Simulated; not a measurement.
**Run report: Cd₁₅AuTe₁₆, geometry relaxation (part 1 of 3)**

- system: Cd₁₅AuTe₁₆ (defect cell, 32 atoms in the cell)
- method: DFT PBEsol, scalar-relativistic, plane waves, PAW, spin-polarised

The structure derives from a Materials Project entry. It belongs to a series of runs on one base structure; here: Au on a Cd site (a), charge +0, atoms relaxed at the host's cell.

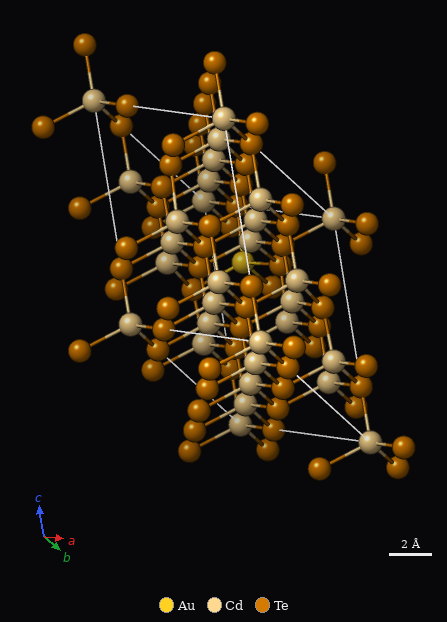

Fig. 1: The structure as given in the input (ball-and-stick view of the cell of the calculation, seen at an oblique angle; bonded neighbours outside the cell are drawn too).

**Results in brief**

- outcome: converged
- electrons treated: 575
- free energy: −246202.9752 eV
- Fermi energy: 7.175 eV
- gap on the k-point mesh: none (metallic)
- net moment of the cell: 0.50 μB
- integrated absolute moment: 0.51 μB
- final volume: 1093.96 Å³
- largest force (length of the vector) at the end: 0.013 eV/Å
- hardware: 4 threads of AMD EPYC (Zen 5), 32 GiB of memory available, shared host
- wall time: 7.9 min (CPU time 30 min)
- peak memory: 7 GiB

**Notes**

Spin–orbit coupling is left out, which matters for Au.

**Input file**
```yaml
crystal:
  lattice:
    - [6.4910340231, 6.4910340231, -6.4910340231]
    - [-6.4910340231, -6.4910340231, -6.4910340231]
    - [-6.4910340231, 6.4910340231, 6.4910340231]
  atoms:
    - { symbol: Au, position: [0.238179733, -0.0112692946, 0.7393185358], spin: 0.2 }
    - { symbol: Cd, position: [0.5, 0.75, 0.75] }
    - { symbol: Cd, position: [0.75, 0.5, 0.75] }
    - { symbol: Cd, position: [0.75, 0.0, 0.25] }
    - { symbol: Cd, position: [0.0, 1.0, 0.0] }
    - { symbol: Cd, position: [0.25, 0.75, 0.0] }
    - { symbol: Cd, position: [0.5, 0.5, 0.0] }
    - { symbol: Cd, position: [0.75, 0.25, 0.0] }
    - { symbol: Cd, position: [0.0, 0.25, 0.75] }
    - { symbol: Cd, position: [0.5, 0.0, 0.5] }
    - { symbol: Cd, position: [0.75, 0.75, 0.5] }
    - { symbol: Cd, position: [0.0, 0.75, 0.25] }
    - { symbol: Cd, position: [0.25, 0.5, 0.25] }
    - { symbol: Cd, position: [0.5, 0.25, 0.25] }
    - { symbol: Cd, position: [0.0, 0.5, 0.5] }
    - { symbol: Cd, position: [0.25, 0.25, 0.5] }
    - { symbol: Te, position: [0.253174013, 1.0037059803, -0.0005793595], spin: 0.2 }
    - { symbol: Te, position: [0.5, 0.75, 0.0] }
    - { symbol: Te, position: [0.75, 0.5, 0.0] }
    - { symbol: Te, position: [0.75, 0.0, 0.5] }
    - { symbol: Te, position: [0.0, 1.0, 0.25] }
    - { symbol: Te, position: [0.25, 0.75, 0.25] }
    - { symbol: Te, position: [0.5, 0.5, 0.25] }
    - { symbol: Te, position: [0.75, 0.25, 0.25] }
    - { symbol: Te, position: [0.0, 0.25, 0.0] }
    - { symbol: Te, position: [0.5105739586, 1.0149535049, 0.7613412368], spin: 0.2 }
    - { symbol: Te, position: [0.75, 0.75, 0.75] }
    - { symbol: Te, position: [-0.0049465767, 0.7345435579, 0.4839641467], spin: 0.2 }
    - { symbol: Te, position: [0.25, 0.5, 0.5] }
    - { symbol: Te, position: [0.5, 0.25, 0.5] }
    - { symbol: Te, position: [0.0, 0.5, 0.75] }
    - { symbol: Te, position: [0.2457301162, 0.246693476, 0.7446645864], spin: 0.2 }
  host:
    lattice:
      - [0.0, 3.2455170116, 3.2455170116]
      - [3.2455170116, 0.0, 3.2455170116]
      - [3.2455170116, 3.2455170116, 0.0]
    atoms:
      - { symbol: Cd, position: [0.0, 0.0, 0.0] }
      - { symbol: Te, position: [0.75, 0.75, 0.75] }
basis:
  ecutwfc: 420
  xc_grid: 2
kpoints:
  mp_grid: { grid: [2, 2, 2], shift: [0.5, 0.5, 0.5] }
hamiltonian:
  xc: pbesol
scf:
  occupations: { method: gaussian, width: 0.01 }
output:
  forces: true
  stress: false
  eigenvalues: true
  populations: true
  charged_corrections:
    defect_position: [0.25, 0.0, 0.75]
    epsilon: [[11.971, 0.0, 0.0], [0.0, 11.971, 0.0], [0.0, 0.0, 11.971]]
  write_density: true
  write_potential: true
  elf: true
  volumetric_format: npy
magnetization:
  spin_polarized: true
relax:
  adjacent_minimum: "off"
  f_tol: 0.025
  max_steps: 45
```

Command:
```bash
dft run input.yaml --threads 4 --pin off --max-ram 8192MiB --backend cpu --events-out ev --progress --plain --runs-dir out
```

**Output**
```
Engine: dft, x86_64-unknown-linux-gnu
Pseudopotentials: kind: paw
Pseudopotential: Au, paw, valence charge 19, recommended cutoff 420 eV (normal), Au.paw
Pseudopotential: Cd, paw, valence charge 20, recommended cutoff 420 eV (normal), Cd.paw
Pseudopotential: Te, paw, valence charge 16, recommended cutoff 420 eV (normal), Te.paw
Functional definition: PBEsol
  exchange = pbesol_x
  correlation = pbesol_c
Crystal: 32 atoms, lattice volume = 1093.961 Å³
Basis set: ecut = 420 eV, 21457 PW (Γ), exchange–correlation on 160×160×160 points (8 copies of the dense FFT grid, shifted against one another)
Bands: 346, of which v1, the nominal top of the filled ones, is band 288 counted from 1 (287 counted from 0)
Symmetry: 1 space group operations
Space group: P1 (ITA 1), of the structure as read, at distance tolerance 1.0e-4 Å
Magnetic group: BNS 1.1 (UNI 1), of the structure as read, at distance tolerance 1.0e-4 Å
k-points: 4 of 8 (time reversal used)
Non-local potential: Au, projectors of the file, l = 0: 3, l = 1: 2, l = 2: 2, l = 3: 1
Non-local potential: Cd, projectors of the file, l = 0: 3, l = 1: 2, l = 2: 2, l = 3: 1
Non-local potential: Te, projectors of the file, l = 0: 2, l = 1: 2, l = 2: 2, l = 3: 2
PAW form: soft (Blöchl's): semilocal exchange-correlation on the pseudo side does not see the compensation charge
PAW frozen core: Au, regenerated for the run's functional, and the local potential with it (the file was generated under x = pbe(κ = 0.804, μ = 0.2195149727645171), c = pbe(β = 0.06672455060314922))
PAW frozen core: Cd, regenerated for the run's functional, and the local potential with it (the file was generated under x = pbe(κ = 0.804, μ = 0.2195149727645171), c = pbe(β = 0.06672455060314922))
PAW frozen core: Te, regenerated for the run's functional, and the local potential with it (the file was generated under x = pbe(κ = 0.804, μ = 0.2195149727645171), c = pbe(β = 0.06672455060314922))
PAW one-centre angular grid: Au, 590 points (default); XC on 64 Gauss nodes
PAW one-centre angular grid: Cd, 590 points (default); XC on 64 Gauss nodes
PAW one-centre angular grid: Te, 590 points (default); XC on 64 Gauss nodes
Initial density: superposition of atomic densities (chi_scale 0.1, normalization cell, long waves kept (reshape's long-wave potential 0.28 eV rms))
Starting moments: Σ|m| = 1 μB on 5 of 32 sites
Initial wavefunctions: pseudopotential atomic-orbital guess
Functional: x = pbesol(κ = 0.804, μ = 0.12345679012345678), c = pbesol(β = 0.046)
SCF iter   1: F=—  HF=-246228.038502 eV  |F-HF|=—  |Δ(HF+E_count)|=         —  Δρ=6.43e-2 (↑6.43e-2 ↓6.18e-2)  dr2=6.39e2  dr2_m=1.24e-1  M=0.306 μB ∫|m|=0.309 μB  β_m=0.30  ethr=3.10e-3  ⟨swp⟩=6.0  Hψ=9858  notcnv=0  defer=138
preconditioner: auto → none  [metal: Δε(μ)=0.000 eV  Ē_g=10.586 eV  σ=0.010 eV  W_gap=0.02  n_scr=248 (ndim 8)  ℏωp=19.0 eV  f_vac=0.160  D(μ)=65.00/eV (n_scr^D=626)  sad-step TF]
SCF iter   2: F=—  HF=-246205.927088 eV  |F-HF|=—  |Δ(HF+E_count)|=    2.21e1  Δρ=1.51e-2 (↑1.38e-2 ↓1.51e-2)  dr2=1.30e1  dr2_m=6.20e-2  M=0.065 μB ∫|m|=0.097 μB  β_m=0.30  ethr=3.10e-3  ⟨swp⟩=4.0  Hψ=6040  notcnv=0  defer=410
preconditioner: auto → Resta (q_TF=auto, 2.451 Å⁻¹)  ε∞=4.2  [insulator: Δε(μ)=0.016 eV  Ē_g=10.685 eV  σ=0.010 eV  W_gap=0.74  n_scr=248 (ndim 8)  ℏωp=19.0 eV  f_vac=0.163  D(μ)=15.11/eV (n_scr^D=78)  ε∞_Penn≈4.2]
spin=Collinear: Resta preconditioning applied to the charge; magnetization (m = ρ↑ − ρ↓) channel mixes plain (no charge-response kernel on spin).
SCF iter   3: F=—  HF=-246203.881214 eV  |F-HF|=—  |Δ(HF+E_count)|=    2.05e0  Δρ=9.56e-3 (↑8.73e-3 ↓9.56e-3)  dr2=5.21e0  dr2_m=2.91e-2  M=0.171 μB ∫|m|=0.180 μB  β_m=0.30  ethr=2.26e-3  ⟨swp⟩=2.0  Hψ=5532  notcnv=0  defer=420
SCF iter   4: F=—  HF=-246202.705092 eV  |F-HF|=—  |Δ(HF+E_count)|=    1.18e0  Δρ=3.29e-3 (↑3.29e-3 ↓3.22e-3)  dr2=3.70e-1  dr2_m=1.31e-2  M=0.281 μB ∫|m|=0.284 μB  β_m=0.30  ethr=9.06e-4  ⟨swp⟩=3.0  Hψ=5562  notcnv=0  defer=420
SCF iter   5: F=—  HF=-246202.626340 eV  |F-HF|=—  |Δ(HF+E_count)|=   7.88e-2  Δρ=1.14e-3 (↑1.14e-3 ↓1.10e-3)  dr2=2.28e-2  dr2_m=7.55e-3  M=0.151 μB ∫|m|=0.160 μB  β_m=0.30  ethr=6.44e-5  ⟨swp⟩=3.0  Hψ=5576  notcnv=0  defer=420
SCF iter   6: F=—  HF=-246202.629433 eV  |F-HF|=—  |Δ(HF+E_count)|=   3.09e-3  Δρ=7.85e-4 (↑7.85e-4 ↓7.13e-4)  dr2=8.42e-3  dr2_m=3.60e-3  M=0.178 μB ∫|m|=0.184 μB  β_m=1.00  ethr=3.97e-6  ⟨swp⟩=2.0  Hψ=2816  notcnv=0  defer=420
SCF iter   7: F=—  HF=-246202.633702 eV  |F-HF|=—  |Δ(HF+E_count)|=   4.27e-3  Δρ=1.60e-4 (↑1.60e-4 ↓1.53e-4)  dr2=1.73e-3  dr2_m=1.28e-5  M=0.197 μB ∫|m|=0.202 μB  β_m=0.30  ethr=1.46e-6  ⟨swp⟩=2.0  Hψ=4696  notcnv=0  defer=420
SCF iter   8: F=—  HF=-246202.635116 eV  |F-HF|=—  |Δ(HF+E_count)|=   1.41e-3  Δρ=8.13e-5 (↑8.13e-5 ↓7.79e-5)  dr2=3.80e-4  dr2_m=8.11e-6  M=0.173 μB ∫|m|=0.178 μB  β_m=0.30  ethr=3.01e-7  ⟨swp⟩=2.0  Hψ=4685  notcnv=0  defer=420
Mixer restart at iter 8: flushing history
spin-set hold released at iteration 8 (site moments contracting): the magnetisation degrees of freedom join the quasi-Newton model from the next iteration; the mixer history was flushed
SCF iter   9: F=—  HF=-246202.635396 eV  |F-HF|=—  |Δ(HF+E_count)|=   2.80e-4  Δρ=5.79e-5 (↑5.79e-5 ↓5.70e-5)  dr2=1.96e-4  dr2_m=3.55e-6  M=0.179 μB ∫|m|=0.184 μB  β_m=0.64  ethr=6.60e-8  ⟨swp⟩=2.0  Hψ=2662  notcnv=0  defer=420
SCF iter  10: F=—  HF=-246202.635818 eV  |F-HF|=—  |Δ(HF+E_count)|=   4.22e-4  Δρ=3.14e-5 (↑3.14e-5 ↓2.98e-5)  dr2=7.09e-5  dr2_m=2.56e-6  M=0.175 μB ∫|m|=0.181 μB  β_m=0.64  ethr=3.41e-8  ⟨swp⟩=2.0  Hψ=4649  notcnv=0  defer=420
SCF iter  11: F=—  HF=-246202.635859 eV  |F-HF|=—  |Δ(HF+E_count)|=   4.07e-5  Δρ=1.61e-5 (↑1.61e-5 ↓1.12e-5)  dr2=1.45e-5  dr2_m=5.26e-7  M=0.182 μB ∫|m|=0.188 μB  β_m=0.82  ethr=2.72e-9  ⟨swp⟩=19.0  Hψ=28250  notcnv=0
SCF iter  12: F=—  HF=-246202.635881 eV  |F-HF|=—  |Δ(HF+E_count)|=   2.16e-5  Δρ=1.44e-5 (↑8.24e-6 ↓1.44e-5)  dr2=1.19e-5  dr2_m=2.15e-7  M=0.180 μB ∫|m|=0.187 μB  β_m=0.73  ethr=2.52e-9  ⟨swp⟩=12.0  Hψ=21210  notcnv=0
SCF iter  13: F=—  HF=-246202.635883 eV  |F-HF|=—  |Δ(HF+E_count)|=   2.85e-6  Δρ=4.36e-6 (↑4.36e-6 ↓3.11e-6)  dr2=1.65e-7  dr2_m=1.23e-7  M=0.181 μB ∫|m|=0.189 μB  β_m=0.81  ethr=2.07e-9  ⟨swp⟩=10.8  Hψ=19996  notcnv=0
SCF iter  14: F=-246202.635884 eV  HF=-246202.635884 eV  |F-HF|=8.20e-8  |Δ(HF+E_count)|=   3.52e-7  Δρ=2.88e-6 (↑2.88e-6 ↓2.53e-6)  dr2=2.59e-8  dr2_m=7.02e-8  M=0.181 μB ∫|m|=0.189 μB  ethr=2.88e-11  ⟨swp⟩=8.0  Hψ=16074  notcnv=0
SCF 1 converged in 14 iterations: F = -246202.635884 eV  dr2 = 2.59e-8
  greatest PAW one-centre occupation: 1.001 electrons in one spin orbital (limit 2), on the Au atom at site 0 (counted from 0), in its partial waves of l = 0
relax step   1: F+E_penalty+E_count = -246202.63588378 eV  Δ(F+E_penalty+E_count) = +0.000e0 eV  max|allowed force component| = 1.203e0 eV/Å  Δτ_max = 0.0000 Å  (14 SCF iters, dr2 threshold 1.56e-5 eV, accepted)
Initial density: handed on by an earlier stage of this run
Starting moments: Σ|m| = 1 μB on 5 of 32 sites; this step starts from the density that it was given
Initial wavefunctions: those handed on with the density
iter 1 solved again at ethr=1.87e-5 eV; its pass at ethr=3.10e-3 eV (dr2=1.07e-1 eV) is discarded
SCF iter   1: F=—  HF=-246202.969900 eV  |F-HF|=—  |Δ(HF+E_count)|=         —  Δρ=1.76e-3 (↑1.50e-3 ↓1.76e-3)  dr2=1.08e-1  dr2_m=9.19e-3  M=0.315 μB ∫|m|=0.317 μB  β_m=0.30  ethr=1.87e-5  ⟨swp⟩=2.0  Hψ=11447  notcnv=0  defer=418
preconditioner: auto → none  [metal: Δε(μ)=0.005 eV  Ē_g=10.895 eV  σ=0.010 eV  W_gap=0.25  n_scr=248 (ndim 8)  ℏωp=19.0 eV  f_vac=0.181  D(μ)=55.28/eV (n_scr^D=530)]
SCF iter   2: F=—  HF=-246202.957695 eV  |F-HF|=—  |Δ(HF+E_count)|=   1.22e-2  Δρ=1.02e-3 (↑9.46e-4 ↓1.02e-3)  dr2=4.24e-2  dr2_m=4.55e-3  M=0.199 μB ∫|m|=0.206 μB  β_m=0.29  ethr=1.87e-5  ⟨swp⟩=3.0  Hψ=4240  notcnv=0  defer=418
SCF iter   3: F=—  HF=-246202.954477 eV  |F-HF|=—  |Δ(HF+E_count)|=   3.22e-3  Δρ=8.49e-4 (↑7.45e-4 ↓8.49e-4)  dr2=1.65e-2  dr2_m=3.32e-3  M=0.387 μB ∫|m|=0.388 μB  β_m=0.30  ethr=7.37e-6  ⟨swp⟩=2.8  Hψ=3559  notcnv=0  defer=420
SCF iter   4: F=—  HF=-246202.955171 eV  |F-HF|=—  |Δ(HF+E_count)|=   6.93e-4  Δρ=5.78e-4 (↑4.56e-4 ↓5.78e-4)  dr2=7.44e-3  dr2_m=1.58e-3  M=0.403 μB ∫|m|=0.405 μB  β_m=0.29  ethr=2.87e-6  ⟨swp⟩=2.0  Hψ=3128  notcnv=0  defer=420
SCF iter   5: F=—  HF=-246202.955190 eV  |F-HF|=—  |Δ(HF+E_count)|=   1.92e-5  Δρ=3.20e-4 (↑2.93e-4 ↓3.20e-4)  dr2=1.09e-3  dr2_m=7.31e-4  M=0.460 μB ∫|m|=0.462 μB  β_m=0.31  ethr=1.29e-6  ⟨swp⟩=2.0  Hψ=4208  notcnv=0  defer=420
SCF iter   6: F=—  HF=-246202.955718 eV  |F-HF|=—  |Δ(HF+E_count)|=   5.29e-4  Δρ=2.00e-4 (↑1.61e-4 ↓2.00e-4)  dr2=5.83e-4  dr2_m=2.80e-4  M=0.493 μB ∫|m|=0.496 μB  β_m=0.31  ethr=1.90e-7  ⟨swp⟩=2.0  Hψ=3801  notcnv=0  defer=420
SCF iter   7: F=—  HF=-246202.955880 eV  |F-HF|=—  |Δ(HF+E_count)|=   1.61e-4  Δρ=1.23e-4 (↑1.23e-4 ↓1.06e-4)  dr2=2.21e-4  dr2_m=1.11e-4  M=0.496 μB ∫|m|=0.500 μB  β_m=0.33  ethr=1.01e-7  ⟨swp⟩=2.0  Hψ=3470  notcnv=0  defer=420
iter 8 did not close the SCF: its close was put off for a magnetic moment that had not settled (scf_convergence_deferred on its scf_iter line)
SCF iter   8: F=-246202.955917 eV  HF=-246202.955940 eV  |F-HF|=2.38e-5  |Δ(HF+E_count)|=   6.06e-5  Δρ=6.63e-5 (↑6.63e-5 ↓5.59e-5)  dr2=6.90e-5  dr2_m=3.15e-5  M=0.498 μB ∫|m|=0.503 μB  β_m=0.33  ethr=1.57e-8  ⟨swp⟩=15.0  Hψ=25961  notcnv=0
iter 9 did not close the SCF: its close was put off for a magnetic moment that had not settled (scf_convergence_deferred on its scf_iter line)
SCF iter   9: F=-246202.955958 eV  HF=-246202.955963 eV  |F-HF|=4.61e-6  |Δ(HF+E_count)|=   2.27e-5  Δρ=3.53e-5 (↑3.53e-5 ↓2.89e-5)  dr2=1.80e-5  dr2_m=8.37e-6  M=0.499 μB ∫|m|=0.505 μB  β_m=0.32  ethr=1.20e-8  ⟨swp⟩=10.1  Hψ=21840  notcnv=0
iter 10 did not close the SCF: its close was put off for a magnetic moment that had not settled (scf_convergence_deferred on its scf_iter line)
SCF iter  10: F=-246202.955969 eV  HF=-246202.955970 eV  |F-HF|=1.07e-6  |Δ(HF+E_count)|=   7.28e-6  Δρ=1.61e-5 (↑1.61e-5 ↓1.35e-5)  dr2=4.38e-6  dr2_m=1.59e-6  M=0.499 μB ∫|m|=0.506 μB  β_m=0.33  ethr=3.14e-9  ⟨swp⟩=9.4  Hψ=20591  notcnv=0
iter 11 did not close the SCF: its close was put off for a magnetic moment that had not settled (scf_convergence_deferred on its scf_iter line)
SCF iter  11: F=-246202.955972 eV  HF=-246202.955972 eV  |F-HF|=2.30e-7  |Δ(HF+E_count)|=   1.31e-6  Δρ=9.77e-6 (↑9.77e-6 ↓7.18e-6)  dr2=9.54e-7  dr2_m=5.55e-7  M=0.499 μB ∫|m|=0.506 μB  β_m=0.39  ethr=7.61e-10  ⟨swp⟩=7.8  Hψ=19178  notcnv=0
SCF iter  12: F=-246202.955972 eV  HF=-246202.955972 eV  |F-HF|=3.67e-8  |Δ(HF+E_count)|=   7.67e-7  Δρ=5.22e-6 (↑5.22e-6 ↓3.40e-6)  dr2=3.37e-7  dr2_m=1.49e-7  M=0.499 μB ∫|m|=0.506 μB  ethr=1.66e-10  ⟨swp⟩=7.6  Hψ=18266  notcnv=0
SCF 2 converged in 12 iterations: F = -246202.955972 eV  dr2 = 3.37e-7
[... from here on the iterations of each SCF are left out, up to the last one ...]
relax step   2: F+E_penalty+E_count = -246202.95597234 eV  Δ(F+E_penalty+E_count) = -3.201e-1 eV  max|allowed force component| = 1.428e-1 eV/Å  Δτ_max = 0.1948 Å  (12 SCF iters, dr2 threshold 9.05e-5 eV, accepted)
preconditioner: auto → none  [metal: Δε(μ)=0.004 eV  Ē_g=10.900 eV  σ=0.010 eV  W_gap=0.20  n_scr=248 (ndim 8)  ℏωp=19.0 eV  f_vac=0.181  D(μ)=31.79/eV (n_scr^D=224)]
SCF 3 converged in 13 iterations: F = -246202.975241 eV  dr2 = 5.61e-8
relax step   3: F+E_penalty+E_count = -246202.97524069 eV  Δ(F+E_penalty+E_count) = -1.927e-2 eV  max|allowed force component| = 9.402e-3 eV/Å  Δτ_max = 0.0898 Å  (13 SCF iters, dr2 threshold 1.27e-6 eV, accepted)
preconditioner: auto → Resta (q_TF=auto, 2.451 Å⁻¹)  ε∞=4.0  [insulator: Δε(μ)=0.033 eV  Ē_g=10.906 eV  σ=0.010 eV  W_gap=0.61  n_scr=248 (ndim 8)  ℏωp=19.0 eV  f_vac=0.181  D(μ)=38.14/eV (n_scr^D=320)  ε∞_Penn≈4.0]
spin=Collinear: Resta preconditioning applied to the charge; magnetization (m = ρ↑ − ρ↓) channel mixes plain (no charge-response kernel on spin).
SCF 4 converged in 4 iterations: F = -246202.975241 eV  dr2 = 5.61e-10
relax step   4: F+E_penalty+E_count = -246202.97524074 eV  Δ(F+E_penalty+E_count) = -4.884e-8 eV  max|allowed force component| = 9.455e-3 eV/Å  Δτ_max = 0.0000 Å  (4 SCF iters, accepted)
preconditioner: auto → none  [metal: Δε(μ)=0.001 eV  Ē_g=10.901 eV  σ=0.010 eV  W_gap=0.05  n_scr=248 (ndim 8)  ℏωp=19.0 eV  f_vac=0.181  D(μ)=30.83/eV (n_scr^D=200)]
SCF 5 converged in 11 iterations: F = -246202.975202 eV  dr2 = 8.19e-10
relax step   5: F+E_penalty+E_count = -246202.97520151 eV  Δ(F+E_penalty+E_count) = +3.923e-5 eV  max|allowed force component| = 9.099e-3 eV/Å  Δτ_max = 0.0106 Å  (11 SCF iters, rejected (line search))
Initial density: read from a saved state, or passed on in memory by an earlier SCF of this step, an earlier step, the calling program or the single point that the run made first
iter 1 solved again at ethr=1.23e-7 eV; its pass at ethr=3.10e-3 eV (dr2=7.09e-4 eV) is discarded
SCF iter   1: F=—  HF=-246202.974865 eV  |F-HF|=—  |Δ(HF+E_count)|=         —  Δρ=3.28e-7 (↑3.28e-7 ↓2.24e-7)  dr2=2.21e-9  dr2_m=2.08e-10  M=0.500 μB ∫|m|=0.506 μB  β_m=0.30  ethr=1.23e-7  ⟨swp⟩=5.8  Hψ=18909  notcnv=0
eigensolver tolerance schedule: the retry pair's looser diagonalisation over-reported the residual by 320856.43 of it (diagonalisation noise at an unbounded share of the residual, at the tolerance the schedule requests for it); recorded, not acted on — ethr = c·dr2/N_el stays at c = 1.0e-1
preconditioner: auto → Resta (q_TF=auto, 2.451 Å⁻¹)  ε∞=4.0  [insulator: Δε(μ)=0.033 eV  Ē_g=10.906 eV  σ=0.010 eV  W_gap=0.61  n_scr=248 (ndim 8)  ℏωp=19.0 eV  f_vac=0.181  D(μ)=38.15/eV (n_scr^D=320)  ε∞_Penn≈4.0]
spin=Collinear: Resta preconditioning applied to the charge; magnetization (m = ρ↑ − ρ↓) channel mixes plain (no charge-response kernel on spin).
SCF iter   2: F=—  HF=-246202.975241 eV  |F-HF|=—  |Δ(HF+E_count)|=   3.76e-4  Δρ=1.49e-7 (↑1.49e-7 ↓8.71e-8)  dr2=3.03e-10  dr2_m=7.56e-11  M=0.500 μB ∫|m|=0.506 μB  β_m=0.29  ethr=1.00e-12  ⟨swp⟩=14.1  Hψ=21811  notcnv=0
SCF iter   3: F=-246202.975241 eV  HF=-246202.975241 eV  |F-HF|=1.46e-10  |Δ(HF+E_count)|=    0.00e0  Δρ=1.20e-7 (↑1.20e-7 ↓6.58e-8)  dr2=1.74e-10  dr2_m=5.30e-11  M=0.500 μB ∫|m|=0.506 μB  ethr=1.00e-12  ⟨swp⟩=4.2  Hψ=10886  notcnv=0
SCF 6 converged in 3 iterations: F = -246202.975241 eV  dr2 = 1.74e-10
relax step   6: F+E_penalty+E_count = -246202.97524074 eV  Δ(F+E_penalty+E_count) = -4.366e-10 eV  max|allowed force component| = 9.453e-3 eV/Å  Δτ_max = 0.0000 Å  (3 SCF iters, accepted)
```
